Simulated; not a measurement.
System: Te2W (slab).

```
CELL_PARAMETERS angstrom
3.45241 0.00000 0.00000
0.00000 6.26419 0.00000
0.00000 0.00000 34.38516
ATOMIC_POSITIONS crystal
Te 0.50000 0.20231 0.43895
Te 0.00000 0.71039 0.45679
W 0.00000 0.10301 0.49701
W 0.50000 0.45971 0.50296
Te 0.50000 0.85232 0.54317
Te 0.00000 0.36040 0.56101
```

Level of theory: DFT r2SCAN, scalar-relativistic, plane waves, PAW.

> What will maps of the valence pseudo-density and electron localisation function show?

Te–W (2.73 Å): ρ at the midpoint is about 0.44 e/Å³; the ELF is about 0.50 at the midpoint.

> Does the calculation give a band gap?

It has no gap at the Fermi level in this calculation.

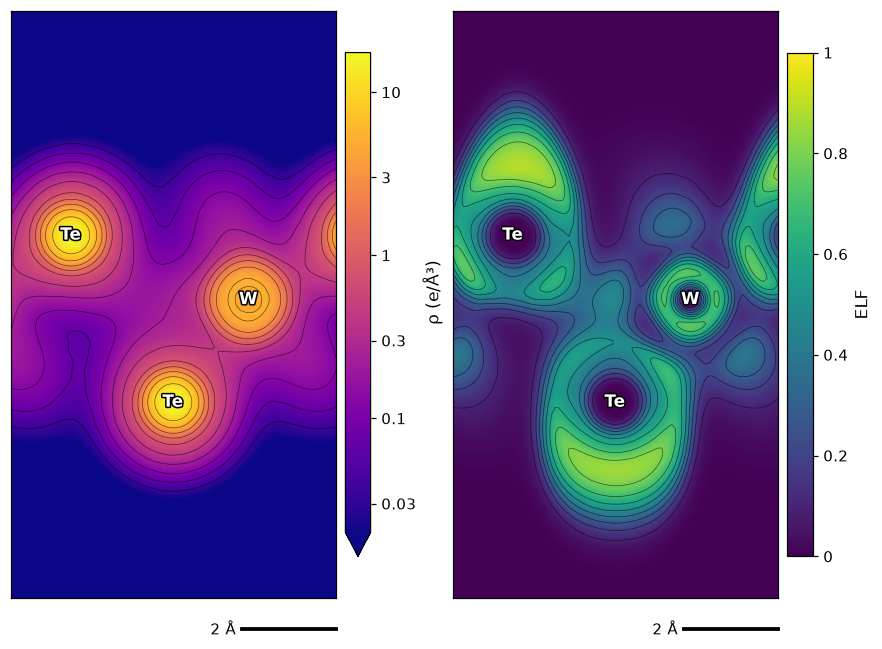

Computed valence pseudo-density and electron localisation function on the (100) plane of the calculation cell, a cut from vacuum to vacuum, in this order. 

Core electrons are frozen (PAW), and the valence fields are smoothed inside the atomic spheres.

The r2SCAN single point behind this (6 atoms in its input) took 38 s of wall time on 4 threads of Intel Xeon 6975P-C (Granite Rapids), with a peak memory of 3.2 GiB. The host was shared, and the program was a development build.
